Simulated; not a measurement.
# SrCuO2: a trial structure relaxed, part 2 of 3

Where does SrCuO2 go from the start given, structure reported for this formula (Cmcm, No. 63)?

DFT PBE, scalar-relativistic, plane waves, PAW. Earlier steps stand in the parts before.

**3. Relaxing cell and atoms**

input.yaml

```yaml
crystal:
  lattice:
    - [1.7825, -8.163, 0.0]
    - [1.7825, 8.163, 0.0]
    - [0.0, 0.0, 3.921]
  atoms:
    - { symbol: Sr, position: [0.6686, 0.3314, 0.25] }
    - { symbol: Sr, position: [0.3314, 0.6686, 0.75] }
    - { symbol: Cu, position: [0.939, 0.061, 0.25] }
    - { symbol: Cu, position: [0.061, 0.939, 0.75] }
    - { symbol: O, position: [0.055, 0.945, 0.25] }
    - { symbol: O, position: [0.945, 0.055, 0.75] }
    - { symbol: O, position: [0.822, 0.178, 0.25] }
    - { symbol: O, position: [0.178, 0.822, 0.75] }
basis:
  ecutwfc: 420
kpoints:
  mp_grid: { grid: [12, 12, 10] }
hamiltonian:
  xc: pbe
scf:
  occupations: { method: gaussian, width: 0.1 }
output:
  forces: true
  stress: true
  eigenvalues: true
relax:
  adjacent_minimum: "off"
  f_tol: 0.01
  max_steps: 80
  cell: { stress_tol: 0.05 }
```

Run with:

```sh
$ dft run input.yaml --threads 1 --pin off --max-ram 2560MiB --backend cpu --events-out ev --progress --plain --runs-dir out
```

Log:

```text
Warning: RAYON_NUM_THREADS=1 ignored (pool sized by the plan → 1); use --threads N
basis.fft_grid_basis auto: the FFT boxes are laid along the combinations [[1, 1, 0], [0, 1, 0], [0, 0, 1]] of the cell's own vectors, 3.565, 8.355 and 3.921 Å long. The dense box has 24×60×27 points. Along the cell's own vectors, as sized, it would have 60×60×27, 2.50 times as many. Of the 8 symmetry operations that the crystal satisfies within crystal.symmetry.tolerance (time reversal apart; of a slab, those that keep its plane) the dense box along the cell's own vectors carries 8, and the one as laid loses 4 of those. basis.fft_grid_basis: typed keeps the cell's own vectors: state it where this run's energies or levels are differenced outside the engine with another run's, or held beside a run that keeps those vectors.
Engine: dft, aarch64-unknown-linux-gnu
Pseudopotentials: kind: paw
Pseudopotential: Sr, paw, valence charge 10, recommended cutoff 420 eV (normal), Sr.paw
Pseudopotential: Cu, paw, valence charge 19, recommended cutoff 420 eV (normal), Cu.paw
Pseudopotential: O, paw, valence charge 6, recommended cutoff 420 eV (normal), O.paw
Functional definition: PBE
  parameter kappa = 0.804
  parameter beta = 0.06672455060314922
  exchange = pbe_x(kappa = kappa, mu = beta*pi^2/3)
  correlation = pbe_c(beta = beta)
Crystal: 8 atoms, lattice volume = 114.105 Å³
Basis set: ecut = 420 eV, 2227 PW (Γ), FFT grids on a1+a2, a2, a3, exchange–correlation on 48×120×54 points (8 copies of the dense FFT grid, shifted against one another)
Bands: 50, of which v1, the nominal top of the filled ones, is band 41 counted from 1 (40 counted from 0)
Symmetry: 8 space group operations
Space group: Cmcm (ITA 63), of the structure as read, at distance tolerance 4.9e-5 Å
k-points: 258 of 1440
Non-local potential: Sr, projectors of the file, l = 0: 3, l = 1: 2, l = 2: 2
Non-local potential: Cu, projectors of the file, l = 0: 3, l = 1: 2, l = 2: 3, l = 3: 1
Non-local potential: O, projectors of the file, l = 0: 2, l = 1: 2, l = 2: 1
PAW form: soft (Blöchl's): semilocal exchange-correlation on the pseudo side does not see the compensation charge
PAW one-centre angular grid: Sr, 110 points (default); XC on 64 Gauss nodes
PAW one-centre angular grid: Cu, 590 points (default); XC on 64 Gauss nodes
PAW one-centre angular grid: O, 110 points (default); XC on 64 Gauss nodes
Initial density: superposition of atomic densities (neutral atoms: chi_scale 0, normalization atom), corrected by the library's trained network
Initial wavefunctions: pseudopotential atomic-orbital guess
Functional: x = pbe(κ = 0.804, μ = 0.2195149727645171), c = pbe(β = 0.06672455060314922)
SCF iter   1: F=—  HF=-22612.321406 eV  |F-HF|=—  |Δ(HF+E_count)|=         —  Δρ=3.51e-3  dr2=8.06e-3  ethr=1.77e-3  ⟨swp⟩=8.7  Hψ=61116  notcnv=0  defer=441
preconditioner: auto → LDOS  [insulator: Δε(μ)=0.119 eV  Ē_g=12.399 eV  σ=0.100 eV  W_gap=0.59  n_scr=32 (ndim 8)  ℏωp=27.4 eV  f_vac=0.053  D(μ)=1.39/eV (n_scr^D=2)  ε∞_Penn≈5.9  β→1.0]
SCF iter   2: F=—  HF=-22612.328081 eV  |F-HF|=—  |Δ(HF+E_count)|=   6.68e-3  Δρ=4.20e-3  dr2=1.71e-2  ethr=9.83e-6  ⟨swp⟩=2.4  Hψ=27082  notcnv=0  defer=572
SCF iter   3: F=—  HF=-22612.323906 eV  |F-HF|=—  |Δ(HF+E_count)|=   4.18e-3  Δρ=1.51e-3  dr2=1.46e-3  ethr=9.83e-6  ⟨swp⟩=2.0  Hψ=21316  notcnv=0  defer=572
SCF iter   4: F=—  HF=-22612.323527 eV  |F-HF|=—  |Δ(HF+E_count)|=   3.79e-4  Δρ=3.46e-4  dr2=9.17e-5  ethr=1.77e-6  ⟨swp⟩=2.0  Hψ=17347  notcnv=0  defer=572
SCF iter   5: F=—  HF=-22612.323597 eV  |F-HF|=—  |Δ(HF+E_count)|=   7.04e-5  Δρ=2.09e-4  dr2=3.28e-5  ethr=1.12e-7  ⟨swp⟩=2.0  Hψ=20966  notcnv=0  defer=572
SCF iter   6: F=—  HF=-22612.323593 eV  |F-HF|=—  |Δ(HF+E_count)|=   4.14e-6  Δρ=1.22e-4  dr2=1.06e-5  ethr=4.00e-8  ⟨swp⟩=1.9  Hψ=17272  notcnv=0  defer=572
SCF iter   7: F=—  HF=-22612.323591 eV  |F-HF|=—  |Δ(HF+E_count)|=   1.85e-6  Δρ=4.61e-5  dr2=1.49e-6  ethr=1.30e-8  ⟨swp⟩=2.2  Hψ=14849  notcnv=0  defer=572
SCF iter   8: F=-22612.323591 eV  HF=-22612.323591 eV  |F-HF|=2.19e-8  |Δ(HF+E_count)|=   2.93e-7  Δρ=6.35e-6  dr2=2.45e-8  ethr=1.22e-10  ⟨swp⟩=11.2  Hψ=64253  notcnv=0
SCF 1 converged in 8 iterations: F = -22612.323591 eV  dr2 = 2.45e-8
relax step   1: F+E_penalty+E_count = -22612.32359089 eV  Δ(F+E_penalty+E_count) = +0.000e0 eV  max|allowed force component| = 2.310e-1 eV/Å  Δτ_max = 0.0000 Å  P = +2.755 GPa  Ω = 114.105 Å³  (8 SCF iters, dr2 threshold 1.00e-7 eV, accepted)
Crystal: 8 atoms, lattice volume = 118.958 Å³
Basis set: ecut = 420 eV, 2333 PW (Γ), FFT grids on a1+a2, a2, a3, exchange–correlation on 48×120×54 points (8 copies of the dense FFT grid, shifted against one another)
Initial density: handed on by an earlier stage of this run
Initial wavefunctions: those handed on with the density
iter 1 solved again at ethr=5.62e-4 eV; its pass at ethr=3.10e-3 eV (dr2=4.61e-1 eV) is discarded
SCF iter   1: F=—  HF=-22612.383256 eV  |F-HF|=—  |Δ(HF+E_count)|=         —  Δρ=1.43e-2  dr2=4.70e-1  ethr=5.62e-4  ⟨swp⟩=2.3  Hψ=65952  notcnv=0
preconditioner: auto → LDOS  [insulator: Δε(μ)=0.111 eV  Ē_g=12.386 eV  σ=0.100 eV  W_gap=0.55  n_scr=32 (ndim 8)  ℏωp=26.8 eV  f_vac=0.070  D(μ)=1.58/eV (n_scr^D=4)  ε∞_Penn≈5.7  β→1.0]
SCF iter   2: F=—  HF=-22612.327804 eV  |F-HF|=—  |Δ(HF+E_count)|=   5.55e-2  Δρ=6.82e-3  dr2=8.96e-2  ethr=5.62e-4  ⟨swp⟩=4.3  Hψ=25438  notcnv=0  defer=33
SCF iter   3: F=—  HF=-22612.304430 eV  |F-HF|=—  |Δ(HF+E_count)|=   2.34e-2  Δρ=2.58e-3  dr2=7.01e-3  ethr=1.09e-4  ⟨swp⟩=2.4  Hψ=23404  notcnv=0  defer=1017
SCF iter   4: F=—  HF=-22612.302919 eV  |F-HF|=—  |Δ(HF+E_count)|=   1.51e-3  Δρ=1.61e-3  dr2=1.84e-3  ethr=8.55e-6  ⟨swp⟩=2.0  Hψ=21052  notcnv=0  defer=1017
SCF iter   5: F=—  HF=-22612.302617 eV  |F-HF|=—  |Δ(HF+E_count)|=   3.02e-4  Δρ=3.56e-4  dr2=1.17e-4  ethr=2.24e-6  ⟨swp⟩=2.0  Hψ=17130  notcnv=0  defer=1017
SCF iter   6: F=—  HF=-22612.302764 eV  |F-HF|=—  |Δ(HF+E_count)|=   1.47e-4  Δρ=1.30e-4  dr2=1.19e-5  ethr=1.43e-7  ⟨swp⟩=2.0  Hψ=19410  notcnv=0  defer=1020
SCF iter   7: F=—  HF=-22612.302768 eV  |F-HF|=—  |Δ(HF+E_count)|=   3.79e-6  Δρ=4.21e-5  dr2=1.05e-6  ethr=1.45e-8  ⟨swp⟩=2.0  Hψ=17038  notcnv=0  defer=1020
SCF iter   8: F=-22612.302769 eV  HF=-22612.302769 eV  |F-HF|=1.05e-7  |Δ(HF+E_count)|=   1.09e-6  Δρ=1.45e-5  dr2=1.51e-7  ethr=9.76e-10  ⟨swp⟩=11.4  Hψ=60760  notcnv=0
the search or the solves at the SCF's close seem to have found levels that the self-consistency loop had missed (the run counts 1). By its estimate they hold under 1e-12 electrons; where the run keeps them, the occupations were computed again with them
SCF 2 converged in 8 iterations: F = -22612.302769 eV  dr2 = 1.51e-7
relax step   2: F+E_penalty+E_count = -22612.30276900 eV  Δ(F+E_penalty+E_count) = +2.082e-2 eV  max|allowed force component| = 4.962e-1 eV/Å  Δτ_max = 0.0728 Å  P = -0.231 GPa  Ω = 118.958 Å³  energy of the carried Pulay correction = -1.369e-2 eV  (8 SCF iters, dr2 threshold 8.00e-7 eV, rejected (line search))
Crystal: 8 atoms, lattice volume = 117.504 Å³
Basis set: ecut = 420 eV, 2301 PW (Γ), FFT grids on a1+a2, a2, a3, exchange–correlation on 48×120×54 points (8 copies of the dense FFT grid, shifted against one another)
iter 1 solved again at ethr=1.09e-4 eV; its pass at ethr=3.10e-3 eV (dr2=8.95e-2 eV) is discarded
SCF iter   1: F=—  HF=-22612.373084 eV  |F-HF|=—  |Δ(HF+E_count)|=         —  Δρ=6.29e-3  dr2=9.19e-2  ethr=1.09e-4  ⟨swp⟩=2.3  Hψ=60051  notcnv=0
preconditioner: auto → LDOS  [insulator: Δε(μ)=0.133 eV  Ē_g=12.239 eV  σ=0.100 eV  W_gap=0.64  n_scr=32 (ndim 8)  ℏωp=27.0 eV  f_vac=0.059  D(μ)=1.31/eV (n_scr^D=2)  ε∞_Penn≈5.9  β→1.0]
SCF iter   2: F=—  HF=-22612.369765 eV  |F-HF|=—  |Δ(HF+E_count)|=   3.32e-3  Δρ=4.57e-3  dr2=5.51e-2  ethr=1.09e-4  ⟨swp⟩=3.3  Hψ=25300  notcnv=0  defer=1
SCF iter   3: F=—  HF=-22612.355310 eV  |F-HF|=—  |Δ(HF+E_count)|=   1.45e-2  Δρ=7.43e-4  dr2=6.43e-4  ethr=6.72e-5  ⟨swp⟩=2.1  Hψ=22007  notcnv=0  defer=480
SCF iter   4: F=—  HF=-22612.355240 eV  |F-HF|=—  |Δ(HF+E_count)|=   7.01e-5  Δρ=5.49e-4  dr2=2.09e-4  ethr=7.84e-7  ⟨swp⟩=2.0  Hψ=21548  notcnv=0  defer=480
SCF iter   5: F=—  HF=-22612.355191 eV  |F-HF|=—  |Δ(HF+E_count)|=   4.87e-5  Δρ=1.11e-4  dr2=8.84e-6  ethr=2.54e-7  ⟨swp⟩=2.0  Hψ=20443  notcnv=0  defer=480
SCF iter   6: F=—  HF=-22612.355399 eV  |F-HF|=—  |Δ(HF+E_count)|=   2.08e-4  Δρ=4.31e-5  dr2=1.32e-6  ethr=1.08e-8  ⟨swp⟩=2.0  Hψ=19431  notcnv=0  defer=480
SCF iter   7: F=—  HF=-22612.355399 eV  |F-HF|=—  |Δ(HF+E_count)|=   4.37e-7  Δρ=1.85e-5  dr2=2.81e-7  ethr=1.61e-9  ⟨swp⟩=2.0  Hψ=15933  notcnv=0  defer=480
SCF iter   8: F=—  HF=-22612.355399 eV  |F-HF|=—  |Δ(HF+E_count)|=   4.37e-9  Δρ=5.64e-6  dr2=2.43e-8  ethr=3.43e-10  ⟨swp⟩=2.0  Hψ=16780  notcnv=0  defer=480
SCF iter   9: F=—  HF=-22612.355399 eV  |F-HF|=—  |Δ(HF+E_count)|=  1.09e-11  Δρ=1.37e-6  dr2=1.21e-9  ethr=2.96e-11  ⟨swp⟩=2.2  Hψ=17322  notcnv=0  defer=480
SCF iter  10: F=-22612.355399 eV  HF=-22612.355399 eV  |F-HF|=7.28e-12  |Δ(HF+E_count)|=  3.60e-10  Δρ=1.78e-7  dr2=2.10e-11  ethr=1.00e-12  ⟨swp⟩=10.7  Hψ=68087  notcnv=0
SCF 3 converged in 10 iterations: F = -22612.355399 eV  dr2 = 2.10e-11
relax step   3: F+E_penalty+E_count = -22612.35539889 eV  Δ(F+E_penalty+E_count) = -3.181e-2 eV  max|allowed force component| = 5.945e-2 eV/Å  Δτ_max = 0.0254 Å  P = +0.068 GPa  Ω = 117.504 Å³  energy of the carried Pulay correction = -9.651e-3 eV  (10 SCF iters, accepted)
[... 10 lines left out ...]
relax step   4: F+E_penalty+E_count = -22612.35703034 eV  Δ(F+E_penalty+E_count) = -1.631e-3 eV  max|allowed force component| = 2.425e-2 eV/Å  Δτ_max = 0.0032 Å  P = -0.181 GPa  Ω = 117.663 Å³  energy of the carried Pulay correction = -1.010e-2 eV  (5 SCF iters, dr2 threshold 8.00e-7 eV, accepted)
[... 12 lines left out ...]
relax step   5: F+E_penalty+E_count = -22612.35900279 eV  Δ(F+E_penalty+E_count) = -1.972e-3 eV  max|allowed force component| = 3.683e-2 eV/Å  Δτ_max = 0.0081 Å  P = +0.154 GPa  Ω = 117.323 Å³  energy of the carried Pulay correction = -9.146e-3 eV  (6 SCF iters, dr2 threshold 8.00e-7 eV, accepted)
[... 10 lines left out ...]
relax step   6: F+E_penalty+E_count = -22612.35857939 eV  Δ(F+E_penalty+E_count) = +4.234e-4 eV  max|allowed force component| = 1.196e-2 eV/Å  Δτ_max = 0.0036 Å  P = +0.003 GPa  Ω = 117.568 Å³  energy of the carried Pulay correction = -9.830e-3 eV  (5 SCF iters, dr2 threshold 8.61e-8 eV, accepted)
[... 10 lines left out ...]
relax step   7: F+E_penalty+E_count = -22612.35870138 eV  Δ(F+E_penalty+E_count) = -1.220e-4 eV  max|allowed force component| = 3.454e-3 eV/Å  Δτ_max = 0.0006 Å  P = +0.001 GPa  Ω = 117.536 Å³  energy of the carried Pulay correction = -9.740e-3 eV  (6 SCF iters, dr2 threshold 8.94e-9 eV, accepted)
[... 14 lines left out ...]
relax step   8: F+E_penalty+E_count = -22612.37159820 eV  Δ(F+E_penalty+E_count) = -1.290e-2 eV  max|allowed force component| = 3.273e-3 eV/Å  Δτ_max = 0.0000 Å  P = +0.172 GPa  Ω = 117.536 Å³  stress off target by 2.83e-1 GPa  SCF on the basis re-selected at this cell (its energy is not comparable with the rows above)  (8 SCF iters)
[... 11 lines left out ...]
relax step   9: F+E_penalty+E_count = -22612.37105717 eV  Δ(F+E_penalty+E_count) = +5.410e-4 eV  max|allowed force component| = 1.457e-3 eV/Å  Δτ_max = 0.0012 Å  P = +0.017 GPa  Ω = 117.843 Å³  energy of the carried Pulay correction = -8.950e-4 eV  (5 SCF iters, dr2 threshold 2.01e-7 eV, accepted)
iter 1 solved again at ethr=3.56e-6 eV; its pass at ethr=3.10e-3 eV (dr2=2.92e-3 eV) is discarded
SCF iter   1: F=—  HF=-22612.371473 eV  |F-HF|=—  |Δ(HF+E_count)|=         —  Δρ=1.06e-4  dr2=4.18e-7  ethr=3.56e-6  ⟨swp⟩=3.2  Hψ=90223  notcnv=0
eigensolver tolerance schedule: the retry pair's looser diagonalisation over-reported the residual by 6983.75 of it (diagonalisation noise at an unbounded share of the residual, at the tolerance the schedule requests for it); recorded, not acted on — ethr = c·dr2/N_el stays at c = 1.0e-1
preconditioner: auto → LDOS  [insulator: Δε(μ)=0.143 eV  Ē_g=12.276 eV  σ=0.100 eV  W_gap=0.68  n_scr=32 (ndim 8)  ℏωp=26.9 eV  f_vac=0.060  D(μ)=1.19/eV (n_scr^D=2)  ε∞_Penn≈5.8  β→1.0]
SCF iter   2: F=—  HF=-22612.371953 eV  |F-HF|=—  |Δ(HF+E_count)|=   4.80e-4  Δρ=1.79e-5  dr2=2.87e-7  ethr=5.10e-10  ⟨swp⟩=3.4  Hψ=34031  notcnv=0
SCF iter   3: F=—  HF=-22612.371952 eV  |F-HF|=—  |Δ(HF+E_count)|=   4.71e-7  Δρ=1.68e-5  dr2=1.86e-7  ethr=3.50e-10  ⟨swp⟩=2.0  Hψ=23493  notcnv=0
SCF iter   4: F=—  HF=-22612.371953 eV  |F-HF|=—  |Δ(HF+E_count)|=   3.67e-7  Δρ=6.38e-6  dr2=3.25e-8  ethr=2.27e-10  ⟨swp⟩=2.0  Hψ=16679  notcnv=0
SCF iter   5: F=—  HF=-22612.371953 eV  |F-HF|=—  |Δ(HF+E_count)|=   2.76e-8  Δρ=2.00e-6  dr2=2.80e-9  ethr=3.96e-11  ⟨swp⟩=2.0  Hψ=19346  notcnv=0
SCF iter   6: F=—  HF=-22612.371953 eV  |F-HF|=—  |Δ(HF+E_count)|=  6.04e-10  Δρ=4.52e-7  dr2=1.43e-10  ethr=3.41e-12  ⟨swp⟩=2.0  Hψ=18014  notcnv=0
SCF iter   7: F=-22612.371953 eV  HF=-22612.371953 eV  |F-HF|=2.55e-11  |Δ(HF+E_count)|=  4.73e-11  Δρ=1.17e-7  dr2=8.28e-12  ethr=1.00e-12  ⟨swp⟩=6.8  Hψ=51143  notcnv=0
SCF 10 converged in 7 iterations: F = -22612.371953 eV  dr2 = 8.28e-12
relax step  10: F+E_penalty+E_count = -22612.37195289 eV  Δ(F+E_penalty+E_count) = -8.957e-4 eV  max|allowed force component| = 1.573e-3 eV/Å  Δτ_max = 0.0000 Å  P = +0.022 GPa  Ω = 117.843 Å³  stress off target by 4.38e-2 GPa  SCF on the basis re-selected at this cell (its energy is not comparable with the rows above)  (7 SCF iters)
basis re-selected at this cell: Δ(F+E_penalty+E_count) = -8.957e-4 eV, ΔP = +0.005 GPa vs the last step (what re-selecting the basis moved, of the pressure what is left beyond the Pulay correction that the steps carried, after the strain that the cell walked since its last selection, with what the two solves' SCF thresholds leave and, on support functions, any second-order correction that the steps lacked; it is no measure of the basis error at this ecutwfc). This SCF's stress stands 4.38e-2 GPa from its target on what of the cell is left free (relax.cell.stress_tol is 5.00e-2 GPa) and its largest allowed force component is 1.57e-3 eV/Å (relax.f_tol is 1.00e-2 eV/Å): within both
SCF converged after 7 iterations
Free energy (F): -22612.371953 eV
Harris-Foulkes:  -22612.371953 eV  (|F-HF|=2.55e-11)
Internal energy: -22612.365989 eV  (E = F + TS)
E sigma→0 (E₀):  -22612.368971 eV
Entropy (-TS):   -0.005963 eV (-0.745 meV/atom)
Fermi energy:    9.433483 eV
--- Per-component energies (eV) ---
  E_band       = -1123.936076
  E_kinetic    = 1785.996585
  E_local      = -15079.239678  (includes V_loc(G=0)·N_el)
  E_nonlocal   = 1373.595262
  E_hartree    = 6421.812481
  E_xc         = -821.955869
  E_vxc        = -933.137548  (∫ρ·V_xc dr)
  E_paw        = -9340.227876  (= ΣΔE_a)
  E_vpaw       = -1114.785609  (= ΣTr[D̂ρ^β])
  E_aug_tail   = 0.010295  (compensation charges beyond the density's cutoff)
  E_ewald      = -6952.357190
  E_smearing   = -0.005963  (= −TS)
  E_closure    = 0.000000  (closes the sum)
  Σ components = -22612.371953   (vs F -22612.371953, Δ=0.00e0)
--- Forces (eV/Å), atoms counted from 1 ---
  atom   1  Sr     0.00000000     0.00125473     0.00000000
  atom   2  Sr    -0.00000000    -0.00125473    -0.00000000
  atom   3  Cu     0.00000000     0.00027055     0.00000000
  atom   4  Cu    -0.00000000    -0.00027055    -0.00000000
  atom   5  O     -0.00000000    -0.00037361    -0.00000000
  atom   6  O      0.00000000     0.00037361     0.00000000
  atom   7  O      0.00000000    -0.00157275     0.00000000
  atom   8  O     -0.00000000     0.00157275    -0.00000000
  max |Σ_I F_I| component: 8.67e-19 eV/Å
--- Stress (GPa, compression-positive) ---
        0.043760       0.000000      -0.000000
        0.000000      -0.000192      -0.000000
       -0.000000      -0.000000       0.021659
  P = ⅓ Tr σ = 0.0217 GPa (0.217 kbar)
--- Band table (eV; the first three rows and the last of 258) ---
  k-point 0: bands = ["-103.3588", "-103.3578", "-60.8790", "-60.8708", "-60.8333", "-60.8251", "-60.4838", "-60.4825", "-24.5828", "-24.5287", "-9.5208", "-8.8849", "-8.1937", "-7.8490", "-6.6676", "-6.5184", "-6.4919", "-6.3781", "-6.2106", "-6.0813", "3.9206", "3.9498", "4.2209", "5.3421", "5.3986", "5.5398", "5.9338", "5.9723", "6.3698", "6.5324", "6.5869", "6.6438", "6.8573", "6.9843", "6.9855", "6.9952", "7.7800", "7.9287", "7.9873", "8.0610", "8.0935", "8.1697", "11.2863", "11.9301", "13.6933", "14.0102", "14.4198", "14.9268", "15.5732", "15.9404"]
  k-point 1: bands = ["-103.3588", "-103.3578", "-60.8788", "-60.8710", "-60.8330", "-60.8253", "-60.4838", "-60.4825", "-24.5799", "-24.5284", "-9.4893", "-8.8853", "-8.2457", "-7.9404", "-6.5879", "-6.5233", "-6.4852", "-6.3768", "-6.1446", "-6.0725", "3.6495", "3.8964", "4.3040", "5.0805", "5.4162", "5.4924", "5.8603", "5.8875", "6.3827", "6.4544", "6.5140", "6.5959", "6.7848", "6.9791", "7.0555", "7.1566", "7.5775", "7.8963", "8.0939", "8.1588", "8.4078", "8.4189", "11.4580", "12.0706", "13.8186", "14.1578", "14.4021", "14.9608", "15.8240", "15.9639"]
  k-point 2: bands = ["-103.3587", "-103.3579", "-60.8784", "-60.8718", "-60.8323", "-60.8258", "-60.4837", "-60.4826", "-24.5718", "-24.5280", "-9.4003", "-8.8900", "-8.3718", "-8.1401", "-6.5148", "-6.4667", "-6.4400", "-6.3742", "-6.0318", "-6.0016", "3.2108", "3.7120", "4.2918", "4.5731", "5.3865", "5.4063", "5.6834", "5.7213", "6.3296", "6.3472", "6.4126", "6.5953", "6.6470", "7.1401", "7.1886", "7.3863", "7.3989", "7.7301", "8.1234", "8.1555", "9.0052", "9.1516", "11.9147", "12.4834", "14.1332", "14.2902", "14.5959", "15.2616", "16.0375", "16.0500"]
  k-point 257: bands = ["-103.3583", "-103.3583", "-60.8754", "-60.8754", "-60.8287", "-60.8287", "-60.4832", "-60.4832", "-24.5388", "-24.5388", "-9.0838", "-9.0838", "-8.5117", "-8.5117", "-6.3982", "-6.3982", "-6.3926", "-6.3926", "-5.7817", "-5.7817", "2.7565", "2.7565", "4.0857", "4.0857", "5.1055", "5.1055", "5.2070", "5.2070", "6.1568", "6.1568", "6.5404", "6.5404", "6.8514", "6.8514", "7.5175", "7.5175", "7.5209", "7.5209", "8.2902", "8.2902", "10.2000", "10.2000", "13.9360", "13.9360", "14.6213", "14.6213", "15.2667", "15.2667", "15.9688", "15.9688"]
--- Relaxed structure (8 steps of the walk, 7 accepted, 2 SCFs on fresh bases) ---
  F+E_penalty+E_count = -22612.37195289 eV   max|allowed force component| = 1.573e-3 eV/Å   (the final SCF, on the basis selected at the relaxed cell)
  cell:  # Å, volume = 117.8430 Å³
    - [1.82639137623284, -8.093567261540136, 0.0]
    - [1.82639137623284, 8.093567261540136, 0.0]
    - [0.0, 0.0, 3.986023443124808]
  atoms:
    - { symbol: Sr, position: [0.667300174957699, 0.33269982504230095, 0.25] }
    - { symbol: Sr, position: [0.33269982504230095, 0.667300174957699, 0.75] }
    - { symbol: Cu, position: [0.9383556361841938, 0.0616443638158059, 0.25] }
    - { symbol: Cu, position: [0.0616443638158059, 0.9383556361841938, 0.75] }
    - { symbol: O, position: [0.05585997148963212, 0.9441400285103678, 0.25] }
    - { symbol: O, position: [0.9441400285103678, 0.05585997148963212, 0.75] }
    - { symbol: O, position: [0.8206529052657916, 0.17934709473420823, 0.25] }
    - { symbol: O, position: [0.17934709473420823, 0.8206529052657916, 0.75] }
```

Wall time 13 min (1 thread of Arm Neoverse V2, shared host); peak memory 1.1 GiB.

Relaxation path:

```csv
step,E - E(step 1) (eV/cell),largest force component (eV/Å),pressure (GPa),volume (Å³)
1,0.0000,0.2310,2.76,114.11
2,0.0208,0.4962,-0.23,118.96
3,-0.0318,0.0594,0.07,117.50
4,-0.0334,0.0243,-0.18,117.66
5,-0.0354,0.0368,0.15,117.32
6,-0.0350,0.0120,0.00,117.57
7,-0.0351,0.0035,0.00,117.54
8,-0.0480,0.0033,0.17,117.54
9,-0.0475,0.0015,0.02,117.84
10,-0.0484,0.0016,0.02,117.84
```

Step 1 is the start. Steps 8, 10 each repeat the geometry before them on a plane-wave basis chosen anew, so the energy can jump there without any move. Step 2 was tried and not accepted.

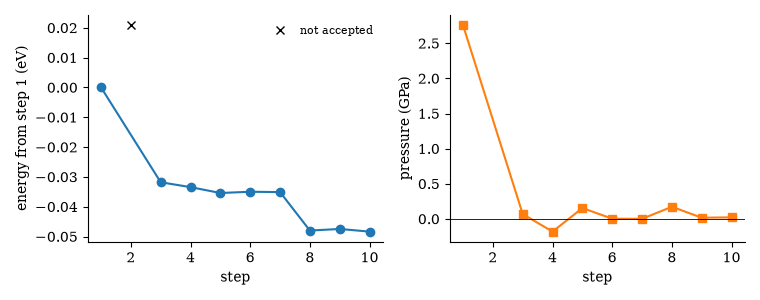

Energy and pressure along the relaxation.

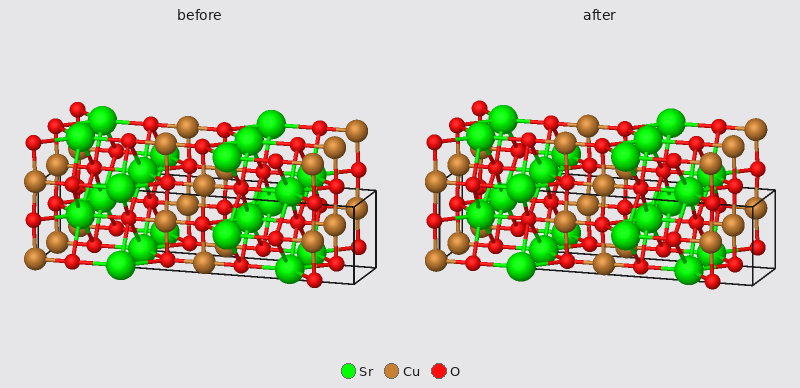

Before and after, at one scale. The change is too small to see at this scale.

Lengths and angles in the start's conventional setting:

|  | before | after | change |
| --- | --- | --- | --- |
| a (Å) | 3.565 | 3.653 | +2.5 % |
| b (Å) | 16.326 | 16.187 | -0.9 % |
| c (Å) | 3.921 | 3.986 | +1.7 % |
| volume (Å³/atom) | 14.26 | 14.73 | +3.3 % |
| shortest distance (Å) | 1.894 | 1.902 | +0.4 % |
| space group (0.01 Å) | Cmcm | Cmcm | same |

The run keeps the 8 symmetry operations of the start, so it could not have lowered the symmetry.

(Continued in part 3 of 3.)
